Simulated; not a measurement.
# Geometry relaxation of Li₂EuGeS₄ (part 1 of 2)

Li₂EuGeS₄ (I-42m, 8 atoms in the cell), computed with DFT PBEsol, scalar-relativistic, plane waves, PAW, spin-polarised.

The structure derives from an entry of the Crystallography Open Database. Figures and captions count atoms from 1; the log counts them from 0 in places.

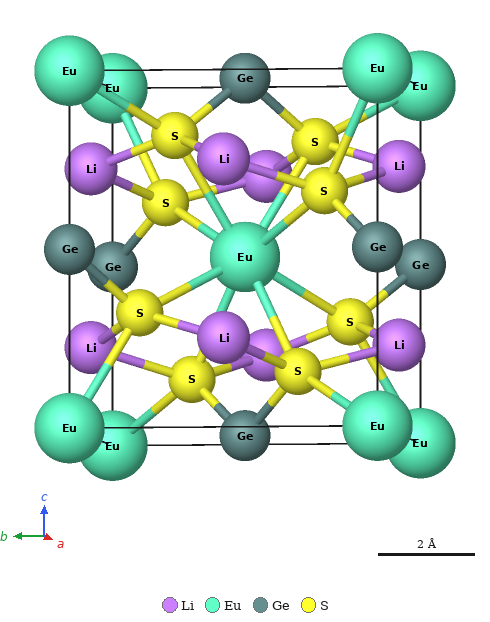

Figure 1. The structure as given in the input (ball-and-stick view of the cell 2 times as large as that of the calculation, set on its symmetry axes, seen at an oblique angle). An atom can appear more than once, as a periodic image.

Input file
```yaml
crystal:
  lattice:
    - [-3.2445912441, 3.2445912441, 3.7353797026]
    - [3.2445912441, -3.2445912441, 3.7353797026]
    - [3.2445912441, 3.2445912441, -3.7353797026]
  atoms:
    - { symbol: Li, position: [0.75, 0.25, 0.5] }
    - { symbol: Li, position: [0.25, 0.75, 0.5] }
    - { symbol: Eu, position: [0.0, 0.0, 0.0], spin: 7.46 }
    - { symbol: Ge, position: [0.5, 0.5, 0.0] }
    - { symbol: S, position: [0.4686953929, 0.4686953929, 0.5999326425] }
    - { symbol: S, position: [0.5313046071, 0.1312372496, 0.0] }
    - { symbol: S, position: [0.8687627504, 0.8687627504, 0.4000673575] }
    - { symbol: S, position: [0.1312372496, 0.5313046071, 0.0] }
basis:
  ecutwfc: 420
kpoints:
  mp_grid: { grid: [8, 8, 8] }
hamiltonian:
  xc: pbesol
scf:
  occupations: { method: gaussian, width: 0.05 }
  lower_state_search: "off"
output:
  forces: true
  stress: true
  eigenvalues: true
  populations: true
  hubbard: { sites: [{ species: Eu, l: f }] }
  write_density: true
  write_potential: true
  elf: true
  volumetric_format: npy
magnetization:
  spin_polarized: true
relax:
  adjacent_minimum: "off"
  f_tol: 0.005
  max_steps: 80
  cell: { stress_tol: 0.05 }
```

Machine: 8 threads of Arm Neoverse V1, 24 GiB of memory available, shared host.

Command:
```bash
dft run input.yaml --threads 8 --pin off --max-ram 14336MiB --backend cpu --events-out ev --progress --plain --runs-dir out
```

Output
```
Eu: projections on atomic orbitals take those of the free atom [Kr 4d10] 4f7 5s2 5p6 5d0 6s2, of charge +0.00 (hamiltonian.pseudopotentials.projection_atoms); the dataset's partial waves leave at most 1.0e-3 of an orbital's norm unspanned inside its sphere
Engine: dft, aarch64-unknown-linux-gnu
Pseudopotentials: kind: paw
Pseudopotential: Li, paw, valence charge 3, recommended cutoff 420 eV (normal), Li.paw
Pseudopotential: Eu, paw, valence charge 17, recommended cutoff 420 eV (normal), Eu.paw
Pseudopotential: Ge, paw, valence charge 14, recommended cutoff 420 eV (normal), Ge.paw
Pseudopotential: S, paw, valence charge 6, recommended cutoff 420 eV (normal), S.paw
Functional definition: PBEsol
  exchange = pbesol_x
  correlation = pbesol_c
Crystal: 8 atoms, lattice volume = 157.295 Å³
Basis set: ecut = 420 eV, 3069 PW (Γ), exchange–correlation on 80×80×80 points (8 copies of the dense FFT grid, shifted against one another)
Bands: 43, of which v1, the nominal top of the filled ones, is band 31 counted from 1 (30 counted from 0)
Symmetry: 8 space group operations
Space group: I-42m (ITA 121), of the structure as read, at distance tolerance 5.4e-5 Å
Magnetic group: BNS 121.327 (UNI 987), of the structure as read, at distance tolerance 5.4e-5 Å
k-points: 59 of 512 (time reversal used)
Non-local potential: Li, projectors of the file, l = 0: 3, l = 1: 2, l = 2: 1
Non-local potential: Eu, projectors of the file, l = 0: 3, l = 1: 2, l = 2: 2, l = 3: 3
Non-local potential: Ge, projectors of the file, l = 0: 2, l = 1: 2, l = 2: 3, l = 3: 1
Non-local potential: S, projectors of the file, l = 0: 2, l = 1: 2, l = 2: 2
PAW form: soft (Blöchl's): semilocal exchange-correlation on the pseudo side does not see the compensation charge
PAW frozen core: Eu, regenerated for the run's functional, and the local potential with it (the file was generated under x = pbe(κ = 0.804, μ = 0.2195149727645171), c = pbe(β = 0.06672455060314922))
PAW frozen core: Ge, regenerated for the run's functional, and the local potential with it (the file was generated under x = pbe(κ = 0.804, μ = 0.2195149727645171), c = pbe(β = 0.06672455060314922))
PAW frozen core: S, regenerated for the run's functional, and the local potential with it (the file was generated under x = pbe(κ = 0.804, μ = 0.2195149727645171), c = pbe(β = 0.06672455060314922))
PAW one-centre angular grid: Li, 110 points (default); XC on 64 Gauss nodes
PAW one-centre angular grid: Eu, 590 points (default); XC on 64 Gauss nodes
PAW one-centre angular grid: Ge, 590 points (default); XC on 64 Gauss nodes
PAW one-centre angular grid: S, 110 points (default); XC on 64 Gauss nodes
Initial density: superposition of atomic densities (chi_scale 0.1, normalization cell, long waves kept (reshape's long-wave potential 0.01 eV rms))
Starting moments: Σ|m| = 7.46 μB on 1 of 8 sites
Initial wavefunctions: pseudopotential atomic-orbital guess
Functional: x = pbesol(κ = 0.804, μ = 0.12345679012345678), c = pbesol(β = 0.046)
SCF iter   1: F=—  HF=-16873.517913 eV  |F-HF|=—  |Δ(HF+E_count)|=         —  Δρ=1.68e-1 (↑1.68e-1 ↓1.11e-1)  dr2=8.38e0  dr2_m=2.74e1  M=7.000 μB ∫|m|=7.323 μB  β_m=1.00  ethr=3.10e-3  ⟨swp⟩=8.1  Hψ=23154  notcnv=0  defer=3
preconditioner: auto → Resta (q_TF=auto, 2.330 Å⁻¹)  ε∞=5.6  [insulator: Δε(μ)=0.977 eV  Ē_g=8.919 eV  σ=0.050 eV  W_gap=1.00  n_scr=42 (ndim 8)  ℏωp=19.2 eV  f_vac=0.000  D(μ)=0.00/eV (n_scr^D=0)  ε∞_Penn≈5.6]
spin=Collinear: Resta preconditioning applied to the charge; magnetization (m = ρ↑ − ρ↓) channel mixes plain (no charge-response kernel on spin).
SCF iter   2: F=—  HF=-16865.984781 eV  |F-HF|=—  |Δ(HF+E_count)|=    7.53e0  Δρ=3.79e-2 (↑3.79e-2 ↓1.99e-2)  dr2=2.03e0  dr2_m=8.95e-1  M=7.000 μB ∫|m|=7.181 μB  β_m=1.00  ethr=3.10e-3  ⟨swp⟩=3.2  Hψ=12994  notcnv=0  defer=428
SCF iter   3: F=—  HF=-16868.424605 eV  |F-HF|=—  |Δ(HF+E_count)|=    2.44e0  Δρ=8.07e-3 (↑8.07e-3 ↓7.39e-3)  dr2=3.79e-1  dr2_m=6.34e-3  M=7.000 μB ∫|m|=7.108 μB  β_m=1.00  ethr=3.10e-3  ⟨swp⟩=3.4  Hψ=12923  notcnv=0  defer=377
SCF iter   4: F=—  HF=-16870.743365 eV  |F-HF|=—  |Δ(HF+E_count)|=    2.32e0  Δρ=2.52e-3 (↑2.06e-3 ↓2.52e-3)  dr2=3.32e-2  dr2_m=1.83e-3  M=6.998 μB ∫|m|=7.102 μB  β_m=0.30  ethr=6.22e-4  ⟨swp⟩=3.7  Hψ=11154  notcnv=0  defer=380
SCF iter   5: F=—  HF=-16872.455490 eV  |F-HF|=—  |Δ(HF+E_count)|=    1.71e0  Δρ=1.11e-2 (↑1.11e-2 ↓2.91e-3)  dr2=1.57e-1  dr2_m=6.13e-2  M=6.950 μB ∫|m|=7.027 μB  β_m=0.30  ethr=5.45e-5  ⟨swp⟩=3.5  Hψ=10993  notcnv=0  defer=430
SCF iter   6: F=—  HF=-16873.126549 eV  |F-HF|=—  |Δ(HF+E_count)|=   6.71e-1  Δρ=7.12e-3 (↑7.12e-3 ↓3.45e-3)  dr2=1.39e-1  dr2_m=9.62e-3  M=7.000 μB ∫|m|=7.111 μB  β_m=1.00  ethr=5.45e-5  ⟨swp⟩=3.7  Hψ=12031  notcnv=0  defer=396
SCF iter   7: F=—  HF=-16873.408752 eV  |F-HF|=—  |Δ(HF+E_count)|=   2.82e-1  Δρ=7.71e-3 (↑7.71e-3 ↓9.24e-4)  dr2=8.76e-2  dr2_m=2.50e-2  M=6.952 μB ∫|m|=7.026 μB  β_m=0.30  ethr=5.45e-5  ⟨swp⟩=3.8  Hψ=12526  notcnv=0  defer=571
SCF iter   8: F=—  HF=-16873.505887 eV  |F-HF|=—  |Δ(HF+E_count)|=   9.71e-2  Δρ=1.75e-3 (↑1.75e-3 ↓7.58e-4)  dr2=6.67e-3  dr2_m=1.07e-3  M=6.996 μB ∫|m|=7.086 μB  β_m=1.00  ethr=5.45e-5  ⟨swp⟩=3.3  Hψ=8553  notcnv=0  defer=575
SCF iter   9: F=—  HF=-16873.564046 eV  |F-HF|=—  |Δ(HF+E_count)|=   5.82e-2  Δρ=2.17e-3 (↑2.17e-3 ↓5.08e-4)  dr2=1.08e-2  dr2_m=1.23e-3  M=6.997 μB ∫|m|=7.091 μB  β_m=1.00  ethr=1.09e-5  ⟨swp⟩=2.0  Hψ=7132  notcnv=0  defer=563
SCF iter  10: F=—  HF=-16873.589161 eV  |F-HF|=—  |Δ(HF+E_count)|=   2.51e-2  Δρ=8.46e-4 (↑8.46e-4 ↓3.23e-4)  dr2=2.01e-3  dr2_m=1.84e-4  M=6.996 μB ∫|m|=7.087 μB  β_m=1.00  ethr=1.09e-5  ⟨swp⟩=2.6  Hψ=8680  notcnv=0  defer=563
SCF iter  11: F=—  HF=-16873.600464 eV  |F-HF|=—  |Δ(HF+E_count)|=   1.13e-2  Δρ=1.51e-4 (↑1.34e-4 ↓1.51e-4)  dr2=9.08e-5  dr2_m=1.41e-5  M=6.996 μB ∫|m|=7.085 μB  β_m=0.30  ethr=3.30e-6  ⟨swp⟩=2.4  Hψ=7900  notcnv=0  defer=560
Mixer restart at iter 11: flushing history
spin-set hold released at iteration 11 (site moments contracting): the magnetisation degrees of freedom join the quasi-Newton model from the next iteration; the mixer history was flushed
SCF iter  12: F=—  HF=-16873.605518 eV  |F-HF|=—  |Δ(HF+E_count)|=   5.05e-3  Δρ=2.30e-4 (↑2.30e-4 ↓1.53e-4)  dr2=1.08e-5  dr2_m=5.17e-5  M=6.996 μB ∫|m|=7.084 μB  β_m=0.58  ethr=1.49e-7  ⟨swp⟩=2.0  Hψ=8274  notcnv=0  defer=560
SCF iter  13: F=—  HF=-16873.610809 eV  |F-HF|=—  |Δ(HF+E_count)|=   5.29e-3  Δρ=7.42e-4 (↑7.42e-4 ↓1.19e-4)  dr2=1.09e-3  dr2_m=1.53e-4  M=6.996 μB ∫|m|=7.087 μB  β_m=0.44  ethr=1.77e-8  ⟨swp⟩=3.0  Hψ=11157  notcnv=0  defer=560
SCF iter  14: F=—  HF=-16873.610673 eV  |F-HF|=—  |Δ(HF+E_count)|=   1.37e-4  Δρ=2.48e-4 (↑2.48e-4 ↓8.04e-5)  dr2=4.54e-5  dr2_m=3.82e-5  M=6.996 μB ∫|m|=7.084 μB  β_m=0.63  ethr=1.77e-8  ⟨swp⟩=3.0  Hψ=9592  notcnv=0  defer=560
SCF iter  15: F=—  HF=-16873.610659 eV  |F-HF|=—  |Δ(HF+E_count)|=   1.39e-5  Δρ=1.17e-4 (↑1.17e-4 ↓2.66e-5)  dr2=1.35e-5  dr2_m=7.25e-6  M=6.996 μB ∫|m|=7.085 μB  β_m=0.81  ethr=1.77e-8  ⟨swp⟩=2.0  Hψ=5671  notcnv=0  defer=555
SCF iter  16: F=—  HF=-16873.610657 eV  |F-HF|=—  |Δ(HF+E_count)|=   1.24e-6  Δρ=2.96e-6 (↑2.07e-6 ↓2.96e-6)  dr2=3.75e-8  dr2_m=3.96e-9  M=6.996 μB ∫|m|=7.085 μB  β_m=0.91  ethr=1.77e-8  ⟨swp⟩=2.0  Hψ=5514  notcnv=0  defer=555
iter 17 did not close the SCF: its close was put off until two iterations running show no level that it waits for move by more than its bar (scf_convergence_deferred on its scf_iter line)
SCF iter  17: F=-16873.610657 eV  HF=-16873.610657 eV  |F-HF|=1.85e-9  |Δ(HF+E_count)|=   2.00e-8  Δρ=7.75e-7 (↑6.62e-7 ↓7.75e-7)  dr2=6.64e-9  dr2_m=1.07e-10  M=6.996 μB ∫|m|=7.085 μB  β_m=0.94  ethr=6.14e-11  ⟨swp⟩=16.1  Hψ=38705  notcnv=0
iter 18 did not close the SCF: its close was put off until two iterations running show no level that it waits for move by more than its bar (scf_convergence_deferred on its scf_iter line)
SCF iter  18: F=-16873.610657 eV  HF=-16873.610657 eV  |F-HF|=7.71e-10  |Δ(HF+E_count)|=   1.74e-9  Δρ=5.98e-7 (↑5.98e-7 ↓3.13e-7)  dr2=1.26e-9  dr2_m=7.55e-11  M=6.996 μB ∫|m|=7.085 μB  β_m=0.96  ethr=1.09e-11  ⟨swp⟩=5.9  Hψ=26564  notcnv=0
SCF iter  19: F=-16873.610657 eV  HF=-16873.610657 eV  |F-HF|=6.18e-10  |Δ(HF+E_count)|=  1.38e-10  Δρ=2.35e-7 (↑2.35e-7 ↓2.13e-7)  dr2=3.81e-10  dr2_m=2.89e-12  M=6.996 μB ∫|m|=7.085 μB  ethr=2.07e-12  ⟨swp⟩=5.1  Hψ=25360  notcnv=0
SCF 1 converged in 19 iterations: F = -16873.610657 eV  dr2 = 3.81e-10
  greatest PAW one-centre occupation: 1.000 electrons in one spin orbital (limit 2), on the Eu atom at site 2 (counted from 0), in its partial waves of l = 0
relax step   1: F+E_penalty+E_count = -16873.61065745 eV  Δ(F+E_penalty+E_count) = +0.000e0 eV  max|allowed force component| = 7.586e-4 eV/Å  Δτ_max = 0.0000 Å  P = -0.008 GPa  Ω = 157.295 Å³  (19 SCF iters, dr2 threshold 1.00e-7 eV, accepted)
Initial density: handed on by an earlier stage of this run
Starting moments: Σ|m| = 7.46 μB on 1 of 8 sites; this step starts from the density that it was given
Initial wavefunctions: pseudopotential atomic-orbital guess (no wavefunctions were taken with the density)
iter 1 solved again at ethr=4.03e-7 eV; its pass at ethr=3.10e-3 eV (dr2=2.46e-4 eV) is discarded
SCF iter   1: F=—  HF=-16873.610657 eV  |F-HF|=—  |Δ(HF+E_count)|=         —  Δρ=6.64e-7 (↑6.64e-7 ↓5.04e-7)  dr2=2.11e-9  dr2_m=1.20e-10  M=6.996 μB ∫|m|=7.085 μB  β_m=0.30  ethr=4.03e-7  ⟨swp⟩=3.5  Hψ=36240  notcnv=0
eigensolver tolerance schedule: the retry pair's looser diagonalisation over-reported the residual by 116646.72 of it (diagonalisation noise at an unbounded share of the residual, at the tolerance the schedule requests for it); recorded, not acted on — ethr = c·dr2/N_el stays at c = 1.0e-1
preconditioner: auto → Resta (q_TF=auto, 2.330 Å⁻¹)  ε∞=4.8  [insulator: Δε(μ)=0.100 eV  Ē_g=9.847 eV  σ=0.050 eV  W_gap=0.65  n_scr=42 (ndim 8)  ℏωp=19.2 eV  f_vac=0.010  D(μ)=0.26/eV (n_scr^D=0)  ε∞_Penn≈4.8]
spin=Collinear: Resta preconditioning applied to the charge; magnetization (m = ρ↑ − ρ↓) channel mixes plain (no charge-response kernel on spin).
SCF iter   2: F=—  HF=-16873.610657 eV  |F-HF|=—  |Δ(HF+E_count)|=   8.05e-7  Δρ=4.34e-7 (↑4.34e-7 ↓2.06e-7)  dr2=7.68e-10  dr2_m=4.17e-11  M=6.996 μB ∫|m|=7.085 μB  β_m=0.28  ethr=3.45e-12  ⟨swp⟩=4.3  Hψ=14044  notcnv=0
SCF iter   3: F=—  HF=-16873.610657 eV  |F-HF|=—  |Δ(HF+E_count)|=  1.42e-10  Δρ=1.99e-7 (↑1.99e-7 ↓1.48e-7)  dr2=2.43e-10  dr2_m=5.54e-12  M=6.996 μB ∫|m|=7.085 μB  β_m=0.40  ethr=1.26e-12  ⟨swp⟩=2.1  Hψ=7102  notcnv=0
SCF iter   4: F=—  HF=-16873.610657 eV  |F-HF|=—  |Δ(HF+E_count)|=  2.18e-11  Δρ=2.34e-7 (↑2.34e-7 ↓9.14e-8)  dr2=1.99e-10  dr2_m=1.35e-11  M=6.996 μB ∫|m|=7.085 μB  β_m=0.38  ethr=1.00e-12  ⟨swp⟩=2.1  Hψ=7096  notcnv=0
SCF iter   5: F=-16873.610657 eV  HF=-16873.610657 eV  |F-HF|=7.28e-12  |Δ(HF+E_count)|=  3.64e-12  Δρ=7.26e-8 (↑7.26e-8 ↓5.88e-8)  dr2=3.96e-11  dr2_m=9.48e-13  M=6.996 μB ∫|m|=7.085 μB  ethr=1.00e-12  ⟨swp⟩=5.9  Hψ=22646  notcnv=0
SCF 2 converged in 5 iterations: F = -16873.610657 eV  dr2 = 3.96e-11
relax step   2: F+E_penalty+E_count = -16873.61065745 eV  Δ(F+E_penalty+E_count) = -4.329e-10 eV  max|allowed force component| = 7.574e-4 eV/Å  Δτ_max = 0.0000 Å  P = -0.008 GPa  Ω = 157.295 Å³  stress off target by 1.77e-2 GPa  SCF on the basis re-selected at this cell (its energy is not comparable with the rows above)  (5 SCF iters)
```

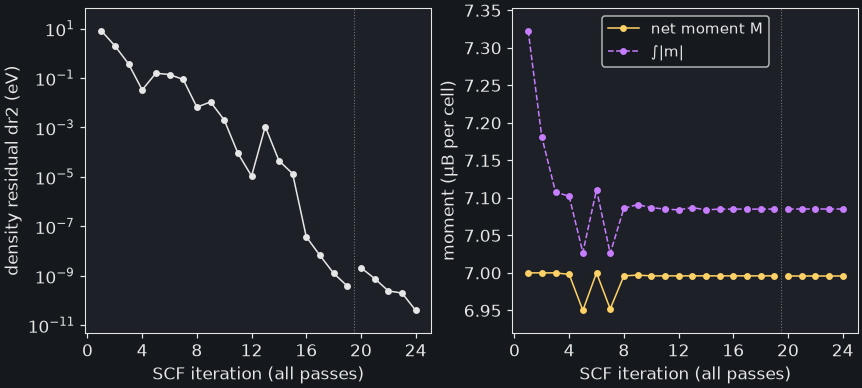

Figure 2. Convergence of the self-consistent field: density residual dr2 and magnetic moment against the SCF iteration. The dotted lines part the SCF passes of the relaxation: geometry steps, rejected trials and re-solves on a re-selected basis. The passes take 19 and 5 iterations. The net moment stays at 7.0 μB per cell.

```
basis re-selected at this cell: Δ(F+E_penalty+E_count) = -4.329e-10 eV, ΔP = +0.000 GPa vs the last step (what re-selecting the basis moved, of the pressure what is left beyond the Pulay correction that the steps carried, after the strain that the cell walked since its last selection, with what the two solves' SCF thresholds leave and, on support functions, any second-order correction that the steps lacked; it is no measure of the basis error at this ecutwfc). This SCF's stress stands 1.77e-2 GPa from its target on what of the cell is left free (relax.cell.stress_tol is 5.00e-2 GPa) and its largest allowed force component is 7.57e-4 eV/Å (relax.f_tol is 5.00e-3 eV/Å): within both
SCF converged after 5 iterations
Magnetization: 6.9961 μB (33.9980 up, 27.0020 down)
Absolute magnetization: 7.0826 μB (∫|ρ↑−ρ↓|, with the PAW one-centre terms)
Spin contamination: 0.0086 ħ² per cell (⟨S²⟩ above its minimum at these occupations)
Per-site moments (μB) at R_I (Å): [(0.0018106060601223853, 0.9970721407959812), (0.0018106060601223762, 0.9970721407959812), (6.779323325357193, 1.2489252810566156), (0.015903077404395283, 0.9185737352860035), (-0.007489286687460796, 0.9185737352860035), (-0.0074892866874604405, 0.9185737352860037), (-0.007489286687460763, 0.9185737352860035), (-0.0074892866874602705, 0.9185737352860037)]
Free energy (F): -16873.610657 eV
Harris-Foulkes:  -16873.610657 eV  (|F-HF|=7.28e-12)
Internal energy: -16873.610334 eV  (E = F + TS)
E sigma→0 (E₀):  -16873.610496 eV
Entropy (-TS):   -0.000324 eV (-0.040 meV/atom)
Fermi energy:    8.077179 eV
```

Time and hardware: the PBEsol cell relaxation behind this (8 atoms in its input) took 45 s on 8 threads of Arm Neoverse V1. The machine was shared, so the time is rough. The program was a development build.
